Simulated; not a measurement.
Geometry relaxation, with input and output: HfN (part 2 of 2)

Continued. System: HfN (2 atoms in the cell). Method: DFT, PBEsol, dispersion d3bjatm, plane waves, PAW, no spin polarisation; cutoff 420 eV, 24×24×24 k-mesh, Gaussian smearing of 0.1 eV. The structure derives from an entry of the Crystallography Open Database.

Geometry of the input (Å; fractional positions):
```
0.0000  2.2590  2.2590
2.2590  0.0000  2.2590
2.2590  2.2590  0.0000
Hf 0.0000  0.0000  0.0000
N  0.5000  0.5000  0.5000
```

**The program's output, continued**
```
relax step   6: F+E_penalty+E_count = -15980.96539522 eV  Δ(F+E_penalty+E_count) = -2.904e-5 eV  max|allowed force component| = 4.076e-30 eV/Å  Δτ_max = 0.0000 Å  P = +0.000 GPa  Ω = 22.448 Å³  energy of the carried Pulay correction = +2.656e-5 eV  (3 SCF iters, dr2 threshold 2.64e-8 eV, accepted)
iter 1 solved again at ethr=8.14e-9 eV; its pass at ethr=3.10e-3 eV (dr2=2.52e-6 eV) is discarded
SCF iter   1: F=—  HF=-15980.965383 eV  |F-HF|=—  |Δ(HF+E_count)|=         —  Δρ=5.81e-6  dr2=6.17e-9  ethr=8.14e-9  ⟨swp⟩=3.6  Hψ=60996  notcnv=0
preconditioner: auto → Kerker (q_TF=auto, 2.879 Å⁻¹)  [metal: Δε(μ)=0.017 eV  Ē_g=19.118 eV  σ=0.100 eV  W_gap=0.10  n_scr=14 (ndim 8)  ℏωp=42.2 eV  f_vac=0.000  D(μ)=0.56/eV (n_scr^D=0)]
SCF iter   2: F=—  HF=-15980.965382 eV  |F-HF|=—  |Δ(HF+E_count)|=   1.52e-6  Δρ=4.21e-6  dr2=3.85e-9  ethr=1.99e-11  ⟨swp⟩=2.3  Hψ=14788  notcnv=0
SCF iter   3: F=—  HF=-15980.965382 eV  |F-HF|=—  |Δ(HF+E_count)|=  3.57e-10  Δρ=1.35e-6  dr2=3.68e-10  ethr=1.24e-11  ⟨swp⟩=2.0  Hψ=12192  notcnv=0
SCF iter   4: F=—  HF=-15980.965382 eV  |F-HF|=—  |Δ(HF+E_count)|=  5.33e-10  Δρ=3.84e-7  dr2=3.36e-11  ethr=1.19e-12  ⟨swp⟩=2.1  Hψ=14369  notcnv=0
SCF iter   5: F=—  HF=-15980.965382 eV  |F-HF|=—  |Δ(HF+E_count)|=  4.73e-11  Δρ=2.64e-7  dr2=1.39e-11  ethr=1.00e-12  ⟨swp⟩=6.1  Hψ=39871  notcnv=0
SCF iter   6: F=-15980.965382 eV  HF=-15980.965382 eV  |F-HF|=3.64e-12  |Δ(HF+E_count)|=    0.00e0  Δρ=1.11e-7  dr2=1.63e-12  ethr=1.00e-12  ⟨swp⟩=5.4  Hψ=36524  notcnv=0
SCF 7 converged in 6 iterations: F = -15980.965382 eV  dr2 = 1.63e-12
relax step   7: F+E_penalty+E_count = -15980.96538169 eV  Δ(F+E_penalty+E_count) = +1.353e-5 eV  max|allowed force component| = 5.391e-30 eV/Å  Δτ_max = 0.0000 Å  P = -0.001 GPa  Ω = 22.448 Å³  stress off target by 1.10e-3 GPa  SCF on the basis re-selected at this cell (its energy is not comparable with the rows above)  (6 SCF iters)
```

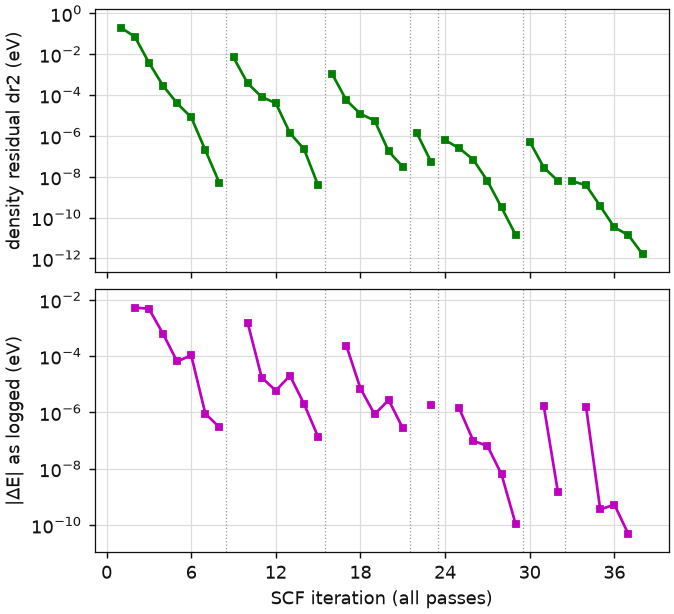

Convergence of the self-consistent field: density residual dr2 and size of the energy change against the SCF iteration. The dotted lines part the SCF passes of the relaxation: geometry steps, rejected trials and re-solves on a re-selected basis. The 7 passes take 2 to 8 iterations each, 38 in all.

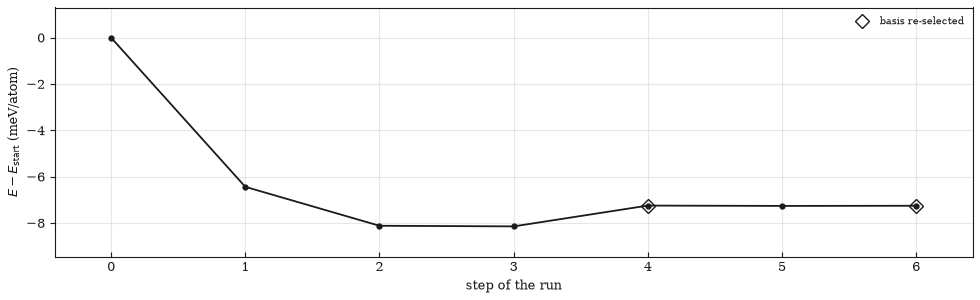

Progress of the relaxation, step by step (the first geometry is step 0 here and step 1 in the log).

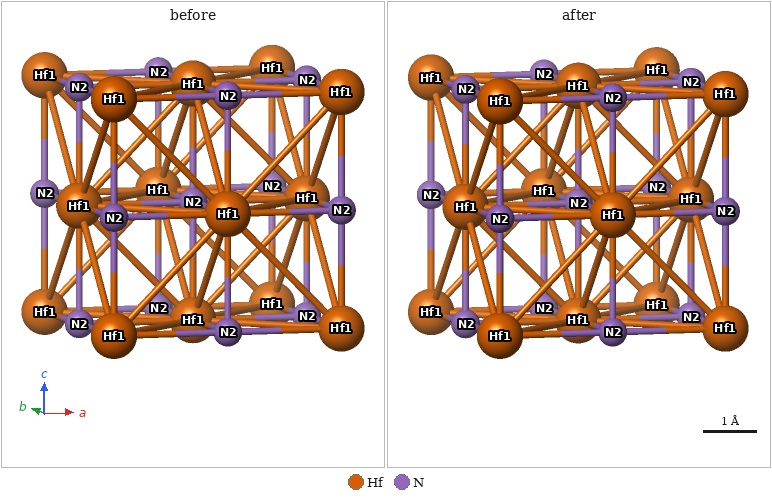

Before (left) and after (right) the relaxation, at one scale (ball-and-stick view of the cell 4 times as large as that of the calculation, set on its symmetry axes, seen slightly off an axis). Over 4 geometry steps the energy falls by 7.3 meV per atom. All forces vanish by symmetry, so only the cell relaxes. The pressure goes from −7.47 to 0.00 GPa. 1 further SCF at an unchanged geometry re-selected the plane-wave basis for the new cell. The atoms keep their places relative to the cell (all moves are under 0.005 Å). The drawn cell changes as follows: a = b = c 4.518 → 4.478 Å (−0.9 %); the volume changes by −2.6 %. Among the contacts that change: Hf1–Hf1 3.195 → 3.166 Å, Hf1–N2 2.259 → 2.239 Å. The space group stays Fm-3m (No. 225). The energy change given includes the shifts at the re-selections in mid-walk, which come without any move. A last SCF at the same geometry on a re-selected plane-wave basis shifts the energy by +0.0 meV per atom. (Atoms are counted from 1 in the order of the input.)

```
basis re-selected at this cell: Δ(F+E_penalty+E_count) = +1.353e-5 eV, ΔP = -0.001 GPa vs the last step (what re-selecting the basis moved, of the pressure what is left beyond the Pulay correction that the steps carried, after the strain that the cell walked since its last selection, with what the two solves' SCF thresholds leave and, on support functions, any second-order correction that the steps lacked; it is no measure of the basis error at this ecutwfc). This SCF's stress stands 1.10e-3 GPa from its target on what of the cell is left free (relax.cell.stress_tol is 5.00e-2 GPa) and its largest allowed force component is 5.39e-30 eV/Å (relax.f_tol is 5.00e-3 eV/Å): within both
SCF converged after 6 iterations
Free energy (F): -15980.965382 eV
Harris-Foulkes:  -15980.965382 eV  (|F-HF|=3.64e-12)
Internal energy: -15980.962580 eV  (E = F + TS)
E sigma→0 (E₀):  -15980.963981 eV
Entropy (-TS):   -0.002802 eV (-1.401 meV/atom)
Fermi energy:    24.360931 eV
--- Per-component energies (eV) ---
  E_band       = 199.669948
  E_kinetic    = 558.720994
  E_local      = -4648.636310  (includes V_loc(G=0)·N_el)
  E_nonlocal   = -1192.381274
  E_hartree    = 2213.449385
  E_xc         = -359.479450
  E_vxc        = -345.136239  (∫ρ·V_xc dr)
  E_paw        = -6930.032057  (= ΣΔE_a)
  E_vpaw       = 1400.203915  (= ΣTr[D̂ρ^β])
  E_aug_tail   = 0.000094  (compensation charges beyond the density's cutoff)
  E_ewald      = -5623.162421
  E_disp       = -0.720732  (pairwise vdW)
  E_core_change = 1.279190  (= ΣΔE_core)
  E_smearing   = -0.002802  (= −TS)
  E_closure    = -0.000000  (closes the sum)
  Σ components = -15980.965382   (vs F -15980.965382, Δ=0.00e0)
--- Forces (eV/Å), atoms counted from 1 ---
  atom   1  Hf     0.00000000     0.00000000    -0.00000000
  atom   2  N      0.00000000    -0.00000000    -0.00000000
  max |Σ_I F_I| component: 1.13e-29 eV/Å
--- Stress (GPa, compression-positive) ---
       -0.001104      -0.000000      -0.000000
       -0.000000      -0.001104       0.000000
        0.000000       0.000000      -0.001104
  P = ⅓ Tr σ = -0.0011 GPa (-0.011 kbar)
--- Band table (eV; the first three rows and the last of 413) ---
  k-point 0: bands = ["-38.2238", "-6.6179", "-6.6179", "-6.6179", "6.7471", "11.8320", "11.8320", "11.8320", "11.8716", "11.9811", "11.9811", "11.9811", "21.4403", "21.4403", "21.4403", "23.9474", "23.9474", "23.9474", "26.3442", "26.3442"]
  k-point 1: bands = ["-38.2226", "-6.6383", "-6.6195", "-6.6195", "6.7896", "11.8323", "11.8336", "11.8336", "11.8725", "11.9797", "11.9797", "11.9812", "21.2390", "21.3186", "21.3186", "24.0135", "24.0135", "24.0142", "26.4919", "26.4919"]
  k-point 2: bands = ["-38.2191", "-6.6976", "-6.6243", "-6.6243", "6.9148", "11.8333", "11.8385", "11.8385", "11.8754", "11.9756", "11.9756", "11.9813", "20.7345", "21.0047", "21.0047", "24.1543", "24.1942", "24.1942", "26.8880", "26.9020"]
  k-point 412: bands = ["-38.1302", "-7.2367", "-7.2367", "-7.0047", "8.4802", "11.8886", "11.9040", "11.9040", "11.9295", "11.9295", "11.9578", "11.9994", "18.1226", "18.8404", "18.8404", "25.5251", "25.5251", "30.1058", "30.1638", "30.7341"]
--- Relaxed structure (5 steps of the walk, 5 accepted, 2 SCFs on fresh bases) ---
  F+E_penalty+E_count = -15980.96538169 eV   max|allowed force component| = 5.391e-30 eV/Å   (the final SCF, on the basis selected at the relaxed cell)
  cell:  # Å, volume = 22.4476 Å³
    - [4.408292960334825e-33, 2.2389603925689294, 2.2389603925689294]
    - [2.2389603925689294, 3.2108805326043615e-33, 2.2389603925689294]
    - [2.2389603925689294, 2.2389603925689294, 7.388289447698604e-34]
  atoms:
    - { symbol: Hf, position: [1.3876279779469064e-36, -1.4986382161834293e-36, -2.4977303603098378e-36] }
    - { symbol: N, position: [0.5, 0.5, 0.5] }
```

**Trajectory as extended XYZ (Å, eV, eV/Å), 7 frames, from step=1 to step=7**
```
2
Lattice="0.0000 2.2590 2.2590 2.2590 0.0000 2.2590 2.2590 2.2590 0.0000" Properties=species:S:1:pos:R:3:forces:R:3 step=1 energy=-15980.95087 pressure_GPa=-7.47
Hf    0.0000    0.0000    0.0000    0.0000   0.0000   0.0000
N     2.2590    2.2590    2.2590    0.0000   0.0000   0.0000
2
Lattice="0.0000 2.2283 2.2283 2.2283 0.0000 2.2283 2.2283 2.2283 0.0000" Properties=species:S:1:pos:R:3:forces:R:3 step=2 energy=-15980.96375 pressure_GPa=4.49
Hf    0.0000    0.0000    0.0000    0.0000   0.0000   0.0000
N     2.2283    2.2283    2.2283    0.0000   0.0000   0.0000
2
Lattice="0.0000 2.2397 2.2397 2.2397 0.0000 2.2397 2.2397 2.2397 0.0000" Properties=species:S:1:pos:R:3:forces:R:3 step=3 energy=-15980.96711 pressure_GPa=-0.18
Hf    0.0000    0.0000    0.0000    0.0000   0.0000   0.0000
N     2.2397    2.2397    2.2397    0.0000   0.0000   0.0000
2
Lattice="0.0000 2.2392 2.2392 2.2392 0.0000 2.2392 2.2392 2.2392 0.0000" Properties=species:S:1:pos:R:3:forces:R:3 step=4 energy=-15980.96716 pressure_GPa=-0.00
Hf    0.0000    0.0000    0.0000    0.0000   0.0000   0.0000
N     2.2392    2.2392    2.2392    0.0000   0.0000   0.0000
2
Lattice="0.0000 2.2392 2.2392 2.2392 0.0000 2.2392 2.2392 2.2392 0.0000" Properties=species:S:1:pos:R:3:forces:R:3 step=5 energy=-15980.96537 pressure_GPa=-0.10
Hf    0.0000    0.0000    0.0000    0.0000   0.0000   0.0000
N     2.2392    2.2392    2.2392    0.0000   0.0000   0.0000
2
Lattice="0.0000 2.2390 2.2390 2.2390 0.0000 2.2390 2.2390 2.2390 0.0000" Properties=species:S:1:pos:R:3:forces:R:3 step=6 energy=-15980.96539 pressure_GPa=0.00
Hf    0.0000    0.0000    0.0000    0.0000   0.0000   0.0000
N     2.2390    2.2390    2.2390    0.0000   0.0000   0.0000
2
Lattice="0.0000 2.2390 2.2390 2.2390 0.0000 2.2390 2.2390 2.2390 0.0000" Properties=species:S:1:pos:R:3:forces:R:3 step=7 energy=-15980.96538 pressure_GPa=-0.00
Hf    0.0000    0.0000    0.0000    0.0000   0.0000   0.0000
N     2.2390    2.2390    2.2390    0.0000   0.0000   0.0000
```

**Key numbers**

- outcome: converged
- space group (tolerance 0.01 Å): Fm-3m (225)
- electrons treated: 31
- free energy: −15980.9654 eV
- Fermi energy: 24.361 eV
- gap on the k-point mesh: none (metallic)
- pressure: 0.00 GPa
- final volume: 22.45 Å³
- largest force (length of the vector) at the end: under 0.001 eV/Å
- final cell: a = 3.166 Å, b = 3.166 Å, c = 3.166 Å, α = 60.00°, β = 60.00°, γ = 60.00°
- wall time: 49 s (CPU time 97 s)
- peak memory: 0.46 GiB

**Remarks**

Settings noted for this run: kpoints.mp_grid.grid set to [24, 24, 24] (from [16, 16, 16]); hamiltonian.dispersion set to d3bjatm; scf.initial_density.chi_scale set to 0.1. Spin–orbit coupling is left out, which matters for Hf. The cell holds an odd number of electrons but the run has no spin polarisation.
